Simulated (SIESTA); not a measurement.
System: AlNi, space group Cmmm (No. 65).

Structure:
```cif
data_structure
_symmetry_space_group_name_H-M 'P 1'
_symmetry_Int_Tables_number 1
_cell_length_a 2.7520
_cell_length_b 2.7520
_cell_length_c 3.0994
_cell_angle_alpha 90.000
_cell_angle_beta 90.000
_cell_angle_gamma 90.427
_cell_volume 23.47
loop_
_atom_site_label
_atom_site_type_symbol
_atom_site_fract_x
_atom_site_fract_y
_atom_site_fract_z
_atom_site_occupancy
Ni1 Ni 0.50000 0.50000 0.50000 1
Al1 Al 0.00000 0.00000 0.00000 1
```

Method: DFT in numerical atomic orbitals with pseudopotentials, collinear spins; energies at scaled volumes of the given cell, shape and fractions fixed, counted from the fit's minimum, third-order Birch-Murnaghan fit (SIESTA 5.4.2). Level: LDA, collinear spin.

- k mesh: 8×8×7
- occupations: Fermi–Dirac
- smearing width: 0.05 eV
- potentials: PseudoDojo 0.4 standard, converted to PSML, two zetas on semicore shells
- program settings: basis DZP, mesh cutoff 800 Ry

What does the calculation give for the energy and pressure against volume? The volume takes the values 11.03, 11.27, 11.50, 11.74, 11.97, 12.21, 12.44 Å³/atom.

A third-order Birch–Murnaghan fit gives V0 = 11.32 Å³/atom, B0 = 189 GPa and B′ = 4.3. The energy is 4.61 meV/atom at volume 11.03 Å³/atom and 55.12 meV/atom at 12.44 Å³/atom; the lowest computed point is at volume 11.27 Å³/atom (0.17 meV/atom), and no other minimum shows. The pressure falls from 5.22 GPa at volume 11.03 Å³/atom to −14.49 GPa at 12.44 Å³/atom, and changes sign near 11.33 Å³/atom.

```json
{"volume (Å³/atom)": "11.03", "energy (meV/atom)": "4.61", "pressure (GPa)": "5.22"}
{"volume (Å³/atom)": "11.27", "energy (meV/atom)": "0.17", "pressure (GPa)": "0.95"}
{"volume (Å³/atom)": "11.50", "energy (meV/atom)": "1.63", "pressure (GPa)": "-2.85"}
{"volume (Å³/atom)": "11.74", "energy (meV/atom)": "8.36", "pressure (GPa)": "-6.25"}
{"volume (Å³/atom)": "11.97", "energy (meV/atom)": "19.87", "pressure (GPa)": "-9.36"}
{"volume (Å³/atom)": "12.21", "energy (meV/atom)": "35.60", "pressure (GPa)": "-12.06"}
{"volume (Å³/atom)": "12.44", "energy (meV/atom)": "55.12", "pressure (GPa)": "-14.49"}
```

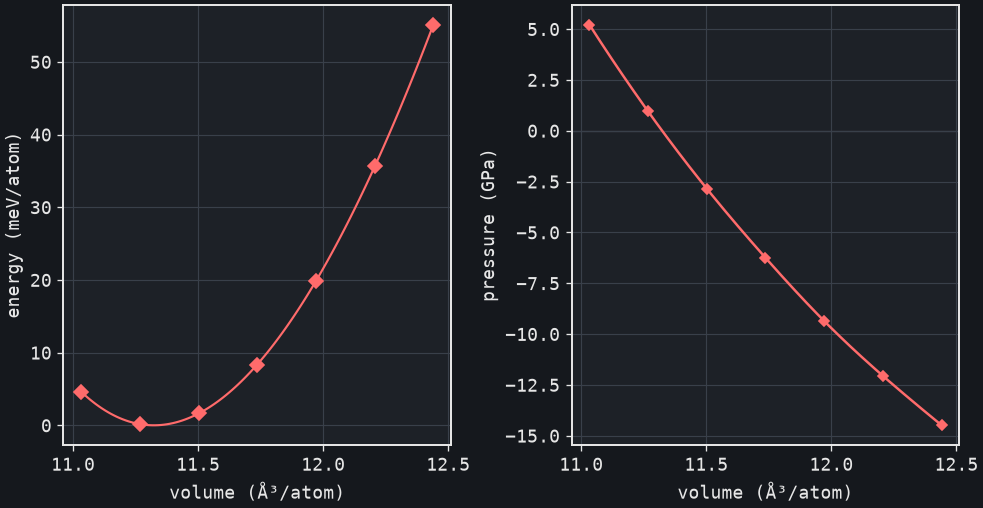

Keep in mind: mulliken charges of long orbitals; short basis over semicore shells; the atomic fractions, and in a volume scan the shape, are frozen while scaling, which makes layered, chain and framework solids too stiff.

Time and hardware: the LDA equation of state behind this (2 atoms in its input) needed 24 min (wall time) on one thread of Arm Neoverse V2. The host was shared with other jobs.
